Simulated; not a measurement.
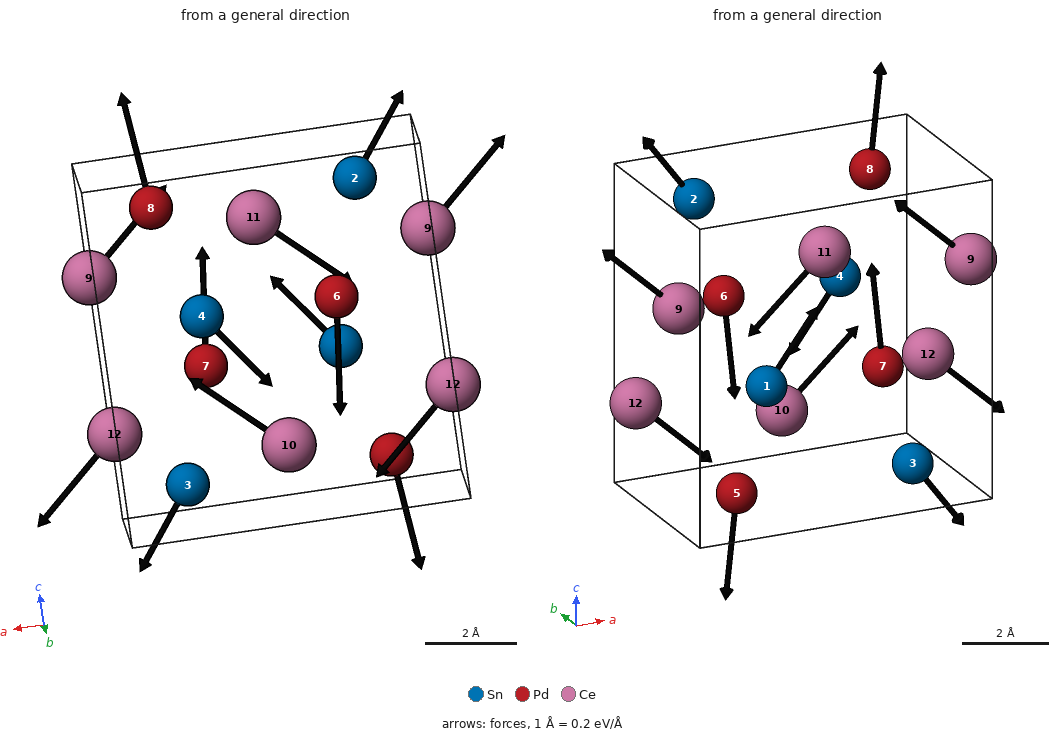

Structure drawing (spheres-only), viewed from two general directions. The lines enclose the simulation cell; boundary atoms appear with their images. The arrows are the computed forces on the atoms.

System: CeSnPd. Electronic-structure method: DFT, PAW plane waves, r2SCAN. Parameters: E_cut = 500 eV, a 3×5×3 grid in reciprocal space, cold smearing of 0.065 eV, no spin polarisation (a spin-restricted run, not always the ground state).

### Is this an equilibrium geometry?

No. The atoms still feel forces of up to about 0.44 eV/Å, far above a usual threshold of 0.01 to 0.03 eV/Å.

Note that this is a structure as deposited in the Crystallography Open Database, scaled to 101.9 % of the listed volume, and that it hasn't been relaxed. The program was used for an electronic-structure calculation on it.

Time and hardware: the run behind this (12 atoms in its input) took 3 min of wall time on one thread (processor not recorded). The program was a development build.
